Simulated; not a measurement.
Given this structure:

```xyz
8
Lattice="5.9601 0.0557 0.0000 0.0557 5.9601 0.0000 0.0000 0.0000 5.9601" Properties=species:S:1:pos:R:3 pbc="T T T"
P     4.4840    1.5318    1.4900
P     1.5318    4.4840    1.4900
P     1.5039    1.5039    4.4701
In    0.0000    0.0000    0.0000
P     4.5118    4.5118    4.4701
In    3.0079    3.0079    0.0000
In    2.9800    0.0279    2.9800
In    0.0279    2.9800    2.9800
```

Give a crystallographic description of this input.

The material is InP. Strictly the space group is Imm2 (No. 44, within 0.01 Å). It is a distorted form of a face-centred cubic structure, space group F-43m (No. 216) within 0.25 Å: zinc blende (sphalerite type). In the cell are 4 In, 4 P, which makes 4 formula units. The polyhedra are InP4 tetrahedra; they share corners. Each P has four In in a tetrahedral arrangement at 2.56 to 2.60 Å. Each In atom has four P in a tetrahedral arrangement at 2.56 to 2.60 Å around it. The bonds build a three-dimensional framework.

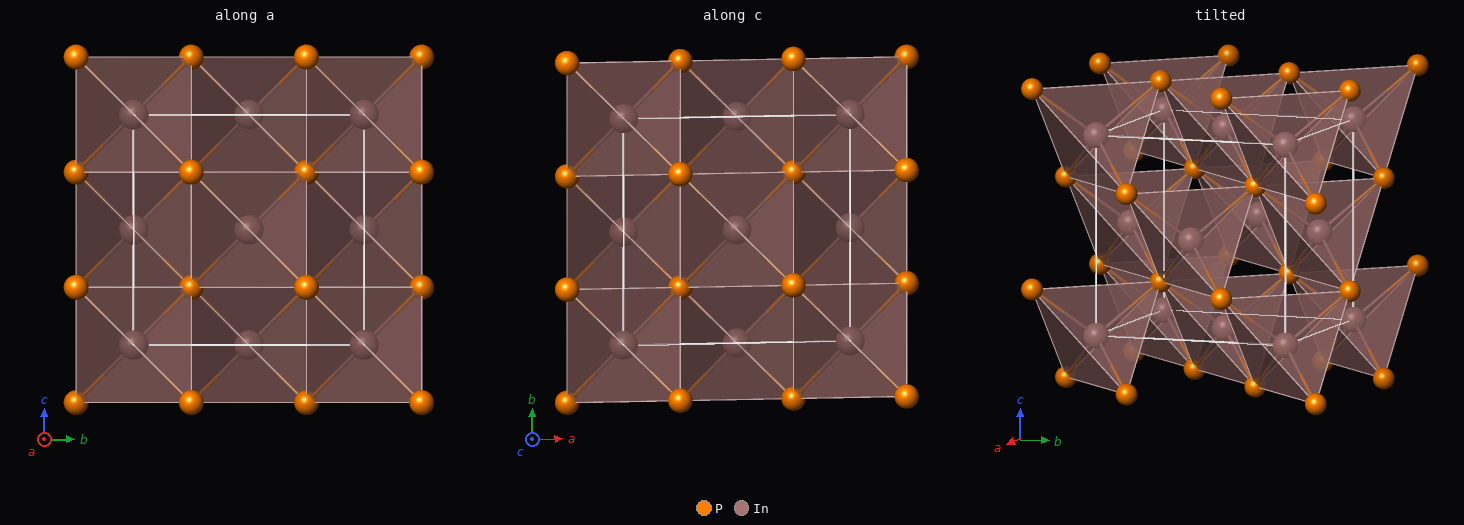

Polyhedral drawing of the structure, looking along the a axis, along the c axis and slightly off an axis. The drawn cell (a repeat of the simulation cell) is drawn as a box. Some atoms of the next cells are drawn as well. Colours: indium brown, phosphorus orange.

The starting point was a structure as deposited in the Crystallography Open Database. The cell was then strained or its atoms displaced on purpose. It went into a calculation with the program.

Cost: the PBE single point behind this (2 atoms in its input) needed 5.6 s (wall time) on one thread of Intel Xeon 6975P-C (Granite Rapids), with a peak memory of 0.47 GiB. Command: `dft run input.yaml --threads 1 --pin off --max-ram 2560MiB --backend cpu --events-out ev --progress --plain --runs-dir out`. The host was shared, so the time is rough. The program was a development build.
